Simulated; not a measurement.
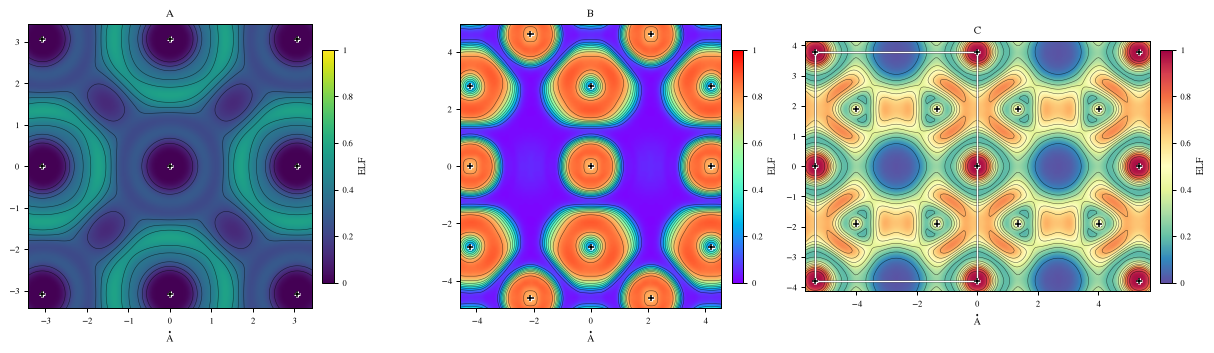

The electron localisation function of 3 systems, each on a plane through atoms (crosses mark nuclei in the plane).

These are results of an electronic-structure code, DFT PBE, scalar-relativistic, plane waves, PAW, not measurements.

System 1: CoSi2, the (110) plane of the conventional cell. Space group Fm-3m; computed without spin polarisation.

System 2: InSb, the (001) plane of the conventional cell. Space group Fm-3m; a cell that goes back to a database of computed crystals (as listed there, or changed since), not necessarily the ambient phase.

```
In Sb
1.0
     6.14703    0.00000    0.00000
     0.00000    6.14703    0.00000
     0.00000    0.00000    6.14703
In Sb
4 4
Cartesian
  0.0000 0.0000 0.0000
  3.0735 3.0735 0.0000
  3.0735 0.0000 3.0735
  0.0000 3.0735 3.0735
  3.0735 0.0000 0.0000
  0.0000 3.0735 0.0000
  0.0000 0.0000 3.0735
  3.0735 3.0735 3.0735
```

System 3: CaCl2, the (11̄0) plane of the conventional cell. Space group Pnnm; changed on purpose from its base cell (volume × 1.03, shape and atoms relaxed).

```
CELL_PARAMETERS angstrom
6.52027 0.00000 0.00000
0.00000 6.54170 0.00000
0.00000 0.00000 4.22104
ATOMIC_POSITIONS crystal
Ca 0.00000 0.00000 0.00000
Ca 0.50000 0.50000 0.50000
Cl 0.30383 0.30503 0.00000
Cl 0.69617 0.69497 0.00000
Cl 0.80383 0.19497 0.50000
Cl 0.19617 0.80503 0.50000
```

Which map belongs to which system?

Panel A is system 2, InSb: the plane holds In and Sb. In–Sb (3.07 Å): the ELF is about 0.50 at the midpoint: no localised pair shows between them. Panel B is system 3, CaCl2: the plane holds Ca and Cl. Ca–Cl (2.78 Å): the ELF peaks at about 0.90 in the valence shell of Cl, 0.8 Å from its nucleus, and is about 0.25 at the midpoint (a closed-shell, largely ionic contact). Panel C is system 1, CoSi2: the plane holds Co and Si. Co–Si (2.32 Å): the ELF peaks at about 0.75 in the valence shell of Si, 0.9 Å from its nucleus, and is about 0.50 at the midpoint.

Wall time of the runs: PBE single point (2 atoms), 4.7 s; PBE cell relaxation (6 atoms), 26 s; PBE fixed-volume relaxation (6 atoms), 65 s. They ran on one thread of Intel Xeon Platinum 8488C (Sapphire Rapids). Launch command: `dft run input.yaml --threads 1 --pin off --max-ram 2560MiB --backend cpu --events-out ev --progress --plain --runs-dir out`. The times give a sense of scale, and aren't a controlled comparison. The hosts were shared, so the times are rough. The program was a development build.
